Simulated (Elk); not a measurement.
**Run report: MoS2, single-point calculation**

The run: single-point calculation of MoS2 (R3m, 3 atoms in the cell). Method and program: DFT, PBE, all-electron APW+lo, Dirac cores, scalar-relativistic bands (Elk 11.2.3 (patched build)).

The structure derives from an entry of the Crystallography Open Database. The run did not end well. It belongs to a series of runs on one base structure; here: zz strain of +3 %.

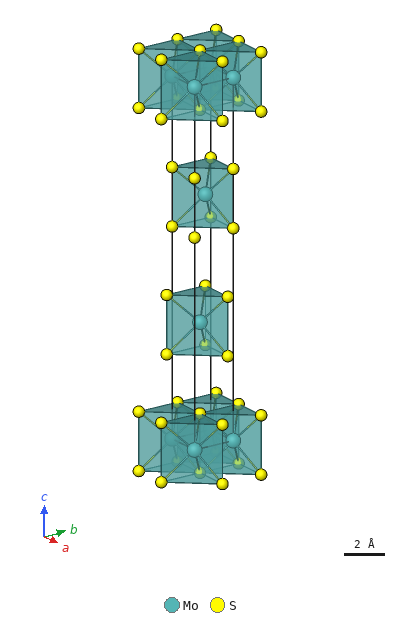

*The input geometry (polyhedral view of the cell 3 times as large as that of the calculation, set on its symmetry axes, seen slightly off an axis; polyhedra are completed across the faces of the cell).*

What the run reported:

```json
{"quantity": "outcome", "value": "stopped at the time limit"}
{"quantity": "space group (tolerance 0.01 Å)", "value": "R3m (160)"}
{"quantity": "hardware", "value": "1 thread of Intel Xeon (Sapphire Rapids), 64 GiB of memory available, shared host"}
{"quantity": "wall time", "value": "11 min"}
{"quantity": "peak memory", "value": "0.26 GiB"}
```

The run was cut off by its time limit, so the output is incomplete.

The input (elk.in):
```
tasks
  0
  110
  115
  21

xctype
  20

rgkmax
  8.0

gmaxvr
  16.0

lmaxapw
  10

lmaxo
  7

lmaxi
  3

nrmtscf
  2.0

nempty
  8

epspot
  1e-06

epsengy
  1e-05

maxscl
  120

hmaxvr
  6.0

lradstp
  4

swidth
  0.002

tforce
  .true.

sppath
  './'

avec
  2.98860254035 1.72547048113 11.91855917083
  -2.98860254035 1.72547048113 11.91855917083
  0.00000000000 -3.45094096226 11.91855917083

atoms
  2
  'Mo.in'
  1
  0.000000000000 0.000000000000 0.000000000000   0.000 0.000 0.000
  'S.in'
  2
  0.748400000000 0.748400000000 0.748400000000   0.000 0.000 0.000
  0.584900000000 0.584900000000 0.584900000000   0.000 0.000 0.000

ngridk
  12 12 12

plot1d
  9 40
  0.0000000000 0.0000000000 0.0000000000
  0.5000000000 0.5000000000 0.5000000000
  0.8193607633 0.1806392367 0.5000000000
  0.5000000000 -0.1806392367 0.1806392367
  0.5000000000 -0.0000000000 0.0000000000
  0.0000000000 0.0000000000 0.0000000000
  0.3403196184 -0.3403196184 -0.0000000000
  0.6596803817 -0.0000000000 0.3403196183
  0.5000000000 -0.0000000000 0.5000000000
```

Species file Mo.in:
```
 'Mo'                                       : spsymb
 'molybdenum'                               : spname
  -42.0000                                  : spzn
   174887.9214                              : spmass
  0.308607E-06    2.2200    48.6428    600    : rminsp, rmt, rmaxsp, nrmt
  15                                        : nstsp
   1   0   1   2.00000  T                   : nsp, lsp, ksp, occsp, spcore
   2   0   1   2.00000  T
   2   1   1   2.00000  T
   2   1   2   4.00000  T
   3   0   1   2.00000  T
   3   1   1   2.00000  T
   3   1   2   4.00000  T
   3   2   2   4.00000  T
   3   2   3   6.00000  T
   4   0   1   2.00000  F
   4   1   1   2.00000  F
   4   1   2   4.00000  F
   4   2   2   3.00000  F
   4   2   3   2.00000  F
   5   0   1   1.00000  F
   1                                        : apword
    0.1500   0  F                           : apwe0, apwdm, apwve
   0                                        : nlx
   6                                        : nlorb
   0   2                                    : lorbl, lorbord
    0.1500   0  F                           : lorbe0, lorbdm, lorbve
    0.1500   1  F
   1   2                                    : lorbl, lorbord
    0.1500   0  F                           : lorbe0, lorbdm, lorbve
    0.1500   1  F
   2   2                                    : lorbl, lorbord
    0.1500   0  F                           : lorbe0, lorbdm, lorbve
    0.1500   1  F
   0   2                                    : lorbl, lorbord
    0.1500   0  F                           : lorbe0, lorbdm, lorbve
   -2.3643   0  T
   1   2                                    : lorbl, lorbord
    0.1500   0  F                           : lorbe0, lorbdm, lorbve
   -1.3863   0  T
   2   2                                    : lorbl, lorbord
    0.1500   0  F                           : lorbe0, lorbdm, lorbve
   -0.1404   0  T
```

Species file S.in:
```
 'S'                                        : spsymb
 'sulphur'                                  : spname
  -16.0000                                  : spzn
   58450.91931                              : spmass
  0.500000E-06    1.8800    35.5775    400    : rminsp, rmt, rmaxsp, nrmt
   7                                        : nstsp
   1   0   1   2.00000  T                   : nsp, lsp, ksp, occsp, spcore
   2   0   1   2.00000  T
   2   1   1   2.00000  T
   2   1   2   4.00000  T
   3   0   1   2.00000  F
   3   1   1   2.00000  F
   3   1   2   2.00000  F
   1                                        : apword
    0.1500   0  F                           : apwe0, apwdm, apwve
   0                                        : nlx
  4    : nlorb
   0   2                                    : lorbl, lorbord
    0.1500   0  F                           : lorbe0, lorbdm, lorbve
    0.1500   1  F
   1   2                                    : lorbl, lorbord
    0.1500   0  F                           : lorbe0, lorbdm, lorbve
    0.1500   1  F
   0   2                                    : lorbl, lorbord
    0.1500   0  F                           : lorbe0, lorbdm, lorbve
   -0.6346   0  T
   2   2
    0.3000   0  F
    0.3000   1  F
```

Launch command:
```bash
OMP_NUM_THREADS=1 elk
```

INFO.OUT (set-up, first and last loops):
```
┌─────────────────────────┐
│ Elk code version 11.2.3 │
└─────────────────────────┘

All units are atomic (Hartree, Bohr, etc.)

┌─────────────────────────────────────────────────┐
│ Ground-state run starting from atomic densities │
└─────────────────────────────────────────────────┘

Lattice vectors :
   2.988602540       1.725470481       11.91855917
  -2.988602540       1.725470481       11.91855917
   0.000000000      -3.450940962       11.91855917

Reciprocal lattice vectors :
   1.051191188      0.6069055151      0.1757255279
  -1.051191188      0.6069055151      0.1757255279
 -0.1262564804E-16  -1.213811030      0.1757255279

Unit cell volume      :    368.7658556
Brillouin zone volume :   0.6726496222

Muffin-tin inner radius fraction :   0.1000000000E-01

Nuclei treated as point charges

Species : 1 (Mo)
 parameters loaded from : Mo.in
 name : molybdenum
 nuclear charge    :   -42.00000000
 electronic charge :    42.00000000
 atomic mass :    174887.9214
 muffin-tin radius :    2.220000000
 number of radial points in muffin-tin :   1197
 inner part over the whole radius :   0.9751316717E-02
 number on inner part of muffin-tin    :    861
 approximate nuclear radius :   0.8334154960E-04
 number of mesh points to nuclear radius :    458
 atomic positions (lattice), magnetic fields (Cartesian) :
  1 :   0.00000000  0.00000000  0.00000000    0.00000000  0.00000000  0.00000000

Species : 2 (S)
 parameters loaded from : S.in
 name : sulphur
 nuclear charge    :   -16.00000000
 electronic charge :    16.00000000
 atomic mass :    58450.91931
 muffin-tin radius :    1.880000000
 number of radial points in muffin-tin :    797
 inner part over the whole radius :   0.9905495551E-02
 number on inner part of muffin-tin    :    565
 approximate nuclear radius :   0.6195814986E-04
 number of mesh points to nuclear radius :    278
 atomic positions (lattice), magnetic fields (Cartesian) :
  1 :   0.74840000  0.74840000  0.74840000    0.00000000  0.00000000  0.00000000
  2 :   0.58490000  0.58490000  0.58490000    0.00000000  0.00000000  0.00000000

Total number of atoms per unit cell :    3
Total muffin-tin volume :    101.4960287
 ratio of muffin-tin to unit cell volume :   0.2752316331

Spin treatment :
 spin-unpolarised

Number of Bravais lattice symmetries :   12
Number of crystal symmetries         :    6
Crystal has no inversion symmetry
Complex Hermitian eigensolver will be used

k-point grid :     12    12    12
k-point offset :    0.000000000       0.000000000       0.000000000
k-point set is reduced with full crystal symmetry group
Total number of k-points :      364

Muffin-tin radius times maximum |G+k| :    8.000000000
 using average radius
Maximum |G+k| for APW functions       :    4.013377926
Maximum (1/2)|G+k|²                   :    8.053601190
Maximum |G| for potential and density :    16.00000000
Constant for pseudocharge density :    9
 order of it for each species :   16  16
 order of it for pair densities of each species (exact exchange by exxq0 0: 17) :   16  11
Radial integration step length :    4

G-vector grid sizes :     64    64    64
Number of G-vectors :    25531

Maximum angular momentum used for
 APW functions            :   10
 outer part of muffin-tin :    7
 inner part of muffin-tin :    3

Total nuclear charge    :   -74.00000000
Total core charge       :    48.00000000
Total valence charge    :    26.00000000
Total excess charge     :    0.000000000
Total electronic charge :    74.00000000

Effective Wigner radius, rₛ :    1.059603680

Number of empty states         :     24
Total number of valence states :     38
Total number of core states    :     48

Third-order local-orbitals added for an l without core states : T
Total number of local-orbitals :     48

Exchange-correlation functional :     20     0     0
 Perdew-Burke-Ernzerhof, Phys. Rev. Lett. 77, 3865 (1996)
 gradient requirement :    1
 generalised gradient approximation (GGA)

Smearing type :    3
 Fermi-Dirac
Smearing width :   0.2000000000E-02
Effective electronic temperature (K) :    631.5500496

Mixing type :    3
 Broyden mixing, J. Phys. A: Math. Gen. 17, L317 (1984)

Kohn-Sham potential initialised from atomic data

┌──────────────────────────────┐
│ Self-consistent loop started │
└──────────────────────────────┘

┌─────────────────┐
│ Loop number : 1 │
└─────────────────┘

Energies :
 Fermi                       :     0.21929193560510
 sum of occupied eigenvalues :     -2860.4553323943
 electron kinetic            :      4995.8963925482
 core electron kinetic       :      4878.0032657525
 Coulomb                     :     -9669.8912828174
 Coulomb potential           :     -7636.0918617623
 nuclear-nuclear             :     -472.60163138996
 electron-nuclear            :     -10767.985702652
 Hartree                     :      1570.6960512243
 Madelung                    :     -5851.8453519363
 xc potential                :     -220.25986318020
 exchange                    :     -171.50641128919
 correlation                 :     -3.4815234399407
 electron entropic           :    -0.48666804923471E-07
 total energy                :     -4848.9828250470

Density of states at Fermi energy :   0.1131291978E-02
 (states/Hartree/unit cell)

Estimated indirect band gap :   0.3463238066E-01
 from k-point 309 to k-point 32
Estimated direct band gap   :   0.6933516946E-01
 at k-point 309

Charges :
 core                        :    48.00000000
 valence                     :    26.00000000
 interstitial                :    7.892106692
 muffin-tins (core leakage)
  species : 1 (Mo)
   atom 1                    :    38.61508769     (  0.6475142087E-05)
  species : 2 (S)
   atom 1                    :    13.74686832     (  0.5897636661E-03)
   atom 2                    :    13.74593730     (  0.5897558279E-03)
 total in muffin-tins        :    66.10789331
 total calculated charge     :    73.99842723
 total charge                :    74.00000000
 error                       :   0.1572767215E-02

┌─────────────────┐
│ Loop number : 2 │
└─────────────────┘

Energies :
 Fermi                       :     0.21943970747390
 sum of occupied eigenvalues :     -2860.5102662226
 electron kinetic            :      4995.8178078647
 core electron kinetic       :      4877.8516499576
 Coulomb                     :     -9670.0276184475
 Coulomb potential           :     -7635.6988430802
 nuclear-nuclear             :     -472.60163138996
 electron-nuclear            :     -10768.655989545
 Hartree                     :      1571.2300024879
 Madelung                    :     -5852.1781969074
 xc potential                :     -220.62923100709
 exchange                    :     -171.51434703654
 correlation                 :     -3.4818923071542
 electron entropic           :    -0.47222683988386E-07
 total energy                :     -4849.2060499737

Density of states at Fermi energy :   0.1093300481E-02
 (states/Hartree/unit cell)

Estimated indirect band gap :   0.3478429479E-01
 from k-point 309 to k-point 32
Estimated direct band gap   :   0.6932595624E-01
 at k-point 234

Charges :
 core                        :    48.00000000
 valence                     :    26.00000000
 interstitial                :    7.885355042
 muffin-tins (core leakage)
  species : 1 (Mo)
   atom 1                    :    38.64099495     (  0.6459430249E-05)
  species : 2 (S)
   atom 1                    :    13.73728342     (  0.5900542885E-03)
   atom 2                    :    13.73636658     (  0.5900452816E-03)
 total in muffin-tins        :    66.11464496
 total calculated charge     :    73.99842608
 total charge                :    74.00000000
 error                       :   0.1573916194E-02

RMS change in Kohn-Sham potential (target) :   0.3374874699     (  0.1000000000E-05)
Absolute change in total energy (target)   :   0.2232249267     (  0.1000000000E-04)

[... loops left out ...]

┌──────────────────┐
│ Loop number : 17 │
└──────────────────┘

Energies :
 Fermi                       :     0.32201223837844
 sum of occupied eigenvalues :     -2853.8272248497
 electron kinetic            :      5000.4770278416
 core electron kinetic       :      4877.3395431272
 Coulomb                     :     -9673.3088633579
 Coulomb potential           :     -7626.4114741668
 nuclear-nuclear             :     -472.60163138996
 electron-nuclear            :     -10784.570022231
 Hartree                     :      1583.8627902635
 Madelung                    :     -5860.1031262745
 xc potential                :     -227.89277852454
 exchange                    :     -171.76162498229
 correlation                 :     -3.4876415968110
 electron entropic           :    -0.39578131987449E-07
 total energy                :     -4848.0811021349

Density of states at Fermi energy :   0.8524539947E-03
 (states/Hartree/unit cell)

Estimated indirect band gap :   0.3846095451E-01
 from k-point 309 to k-point 47
Estimated direct band gap   :   0.6297272524E-01
 at k-point 121

Charges :
 core                        :    48.00000000
 valence                     :    26.00000000
 interstitial                :    7.623157839
 muffin-tins (core leakage)
  species : 1 (Mo)
   atom 1                    :    39.34060792     (  0.6096775479E-05)
  species : 2 (S)
   atom 1                    :    13.51817952     (  0.5904702415E-03)
   atom 2                    :    13.51805472     (  0.5904573748E-03)
 total in muffin-tins        :    66.37684216
 total calculated charge     :    73.99845548
 total charge                :    74.00000000
 error                       :   0.1544521571E-02

RMS change in Kohn-Sham potential (target) :   0.7046272420E-07 (  0.1000000000E-05)
Absolute change in total energy (target)   :   0.2391677481E-04 (  0.1000000000E-04)

┌──────────────────┐
│ Loop number : 18 │
└──────────────────┘
```

File EVALCORE.OUT:
```
Species :    1 (Mo), atom :    1
 n =  1, l =  0, k =  1 :   -727.7185853
 n =  2, l =  0, k =  1 :   -102.4177776
 n =  2, l =  1, k =  1 :   -94.18392901
 n =  2, l =  1, k =  2 :   -90.26793406
 n =  3, l =  0, k =  1 :   -17.09873288
 n =  3, l =  1, k =  1 :   -13.96622194
 n =  3, l =  1, k =  2 :   -13.32135790
 n =  3, l =  2, k =  2 :   -7.786305827
 n =  3, l =  2, k =  3 :   -7.664190568

Species :    2 (S), atom :    1
 n =  1, l =  0, k =  1 :   -87.88519459
 n =  2, l =  0, k =  1 :   -7.260956834
 n =  2, l =  1, k =  1 :   -5.262626185
 n =  2, l =  1, k =  2 :   -5.216261006

Species :    2 (S), atom :    2
 n =  1, l =  0, k =  1 :   -87.88526628
 n =  2, l =  0, k =  1 :   -7.261029656
 n =  2, l =  1, k =  1 :   -5.262699217
 n =  2, l =  1, k =  2 :   -5.216334035
```

File LINENGY.OUT:
```
Species : 1 (Mo), atom : 1
 APW functions :
  l = 0, energy derivative = 0 :   0.1500000000
  l = 1, energy derivative = 0 :   0.1500000000
  l = 2, energy derivative = 0 :   0.1500000000
  l = 3, energy derivative = 0 :   0.1500000000
  l = 4, energy derivative = 0 :   0.1500000000
  l = 5, energy derivative = 0 :   0.1500000000
  l = 6, energy derivative = 0 :   0.1500000000
  l = 7, energy derivative = 0 :   0.1500000000
  l = 8, energy derivative = 0 :   0.1500000000
  l = 9, energy derivative = 0 :   0.1500000000
  l = 10, energy derivative = 0 :   0.1500000000
 local-orbital functions :
  l.o. = 1, l = 0, energy derivative = 0 :   0.1500000000
  l.o. = 1, l = 0, energy derivative = 1 :   0.1500000000
  l.o. = 2, l = 1, energy derivative = 0 :   0.1500000000
  l.o. = 2, l = 1, energy derivative = 1 :   0.1500000000
  l.o. = 3, l = 2, energy derivative = 0 :   0.1500000000
  l.o. = 3, l = 2, energy derivative = 1 :   0.1500000000
  l.o. = 4, l = 0, energy derivative = 0 :   0.1500000000
  l.o. = 4, l = 0, energy derivative = 0 :   -1.949759223
  l.o. = 5, l = 1, energy derivative = 0 :   0.1500000000
  l.o. = 5, l = 1, energy derivative = 0 :  -0.9820277777
  l.o. = 6, l = 2, energy derivative = 0 :   0.1500000000
  l.o. = 6, l = 2, energy derivative = 0 :   0.4749523948

Species : 2 (S), atom : 1
 APW functions :
  l = 0, energy derivative = 0 :   0.1500000000
  l = 1, energy derivative = 0 :   0.1500000000
  l = 2, energy derivative = 0 :   0.1500000000
  l = 3, energy derivative = 0 :   0.1500000000
  l = 4, energy derivative = 0 :   0.1500000000
  l = 5, energy derivative = 0 :   0.1500000000
  l = 6, energy derivative = 0 :   0.1500000000
  l = 7, energy derivative = 0 :   0.1500000000
  l = 8, energy derivative = 0 :   0.1500000000
  l = 9, energy derivative = 0 :   0.1500000000
  l = 10, energy derivative = 0 :   0.1500000000
 local-orbital functions :
  l.o. = 1, l = 0, energy derivative = 0 :   0.1500000000
  l.o. = 1, l = 0, energy derivative = 1 :   0.1500000000
  l.o. = 2, l = 1, energy derivative = 0 :   0.1500000000
  l.o. = 2, l = 1, energy derivative = 1 :   0.1500000000
  l.o. = 3, l = 0, energy derivative = 0 :   0.1500000000
  l.o. = 3, l = 0, energy derivative = 0 :   0.2937767792
  l.o. = 4, l = 2, energy derivative = 0 :   0.3000000000
  l.o. = 4, l = 2, energy derivative = 1 :   0.3000000000
  l.o. = 5, l = 2, energy derivative = 0 :   0.3000000000
  l.o. = 5, l = 2, energy derivative = 1 :   0.3000000000
  l.o. = 5, l = 2, energy derivative = 2 :   0.3000000000

Species : 2 (S), atom : 2
 APW functions :
  l = 0, energy derivative = 0 :   0.1500000000
  l = 1, energy derivative = 0 :   0.1500000000
  l = 2, energy derivative = 0 :   0.1500000000
  l = 3, energy derivative = 0 :   0.1500000000
  l = 4, energy derivative = 0 :   0.1500000000
  l = 5, energy derivative = 0 :   0.1500000000
  l = 6, energy derivative = 0 :   0.1500000000
  l = 7, energy derivative = 0 :   0.1500000000
  l = 8, energy derivative = 0 :   0.1500000000
  l = 9, energy derivative = 0 :   0.1500000000
  l = 10, energy derivative = 0 :   0.1500000000
 local-orbital functions :
  l.o. = 1, l = 0, energy derivative = 0 :   0.1500000000
  l.o. = 1, l = 0, energy derivative = 1 :   0.1500000000
  l.o. = 2, l = 1, energy derivative = 0 :   0.1500000000
  l.o. = 2, l = 1, energy derivative = 1 :   0.1500000000
  l.o. = 3, l = 0, energy derivative = 0 :   0.1500000000
  l.o. = 3, l = 0, energy derivative = 0 :   0.2937141458
  l.o. = 4, l = 2, energy derivative = 0 :   0.3000000000
  l.o. = 4, l = 2, energy derivative = 1 :   0.3000000000
  l.o. = 5, l = 2, energy derivative = 0 :   0.3000000000
  l.o. = 5, l = 2, energy derivative = 1 :   0.3000000000
  l.o. = 5, l = 2, energy derivative = 2 :   0.3000000000
```

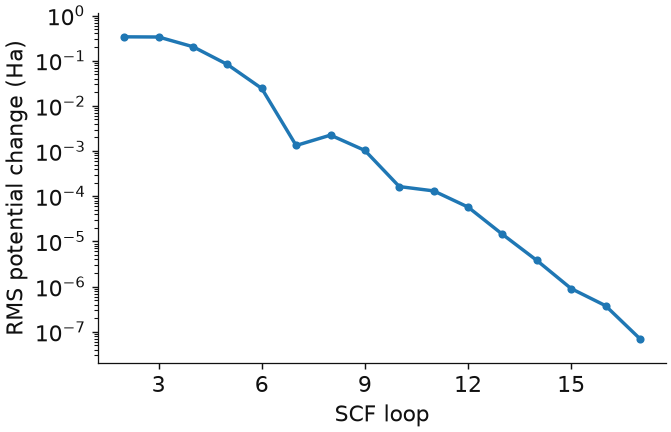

*Convergence of the self-consistent field: RMS potential change against the SCF loop.*

The run ended after 17 loops.
